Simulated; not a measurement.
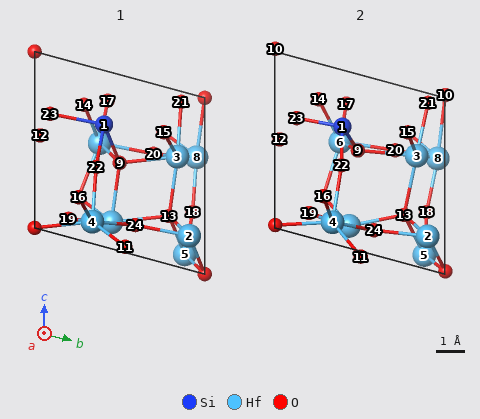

Two geometries of a defect cell of composition Hf7SiO16, drawn at one scale. One is the start of a relaxation, the other its converged end. A ball-and-stick model of the cell of the calculation (origin shifted), seen along the a axis.

Level of theory: DFT PBEsol, scalar-relativistic, plane waves, PAW. (plane-wave cutoff 420 eV; k-point mesh 2 × 2 × 2; occupations gaussian; smearing width 0.02 eV; mesh shifted by (0.5, 0.5, 0.5); no spin polarisation; atoms relaxed in a fixed cell; force threshold 0.03 eV/Å; at most 40 steps)

> Which geometry has the lower energy?

Structure 2 is the relaxed one. An O atom moves most: 0.51 Å roughly along [1 0 1]. By element the largest moves are O 0.51 Å, Si 0.26 Å, Hf 0.16 Å. The cell stays as it was. Near-neighbour distances that change, for instance: O–Si 2.228 → 2.900 Å, Hf–O 2.231 → 2.850 Å, Hf–O 2.049 → 2.395 Å, O–Si 2.134 → 1.803 Å. Bond angles that change, for instance: O–Si–O 116.2° → 95.6°, Si–O–Hf 108.1° → 128.2°, Si–O–Hf 109.0° → 125.6°. Over 7 accepted moves (8 points after the start) the energy falls by 2.309 eV per cell of the calculation. Largest force component: 2.1 eV/Å at the start, 0.012 eV/Å at the end. 1 step only repeated the SCF at the same geometry.

Limits of the set-up: the periodic images lie only 6.7 Å apart, so the values are limited by the cell's size.

The PBEsol relaxation behind this (24 atoms in its input) took 52 s of wall time on 8 threads of Arm Neoverse V1, with a peak memory of 1.2 GiB. Launch command: `dft run input.yaml --threads 8 --pin off --max-ram 16384MiB --backend cpu --events-out ev --progress --plain --runs-dir out`. The host was shared, and the program was a development build.
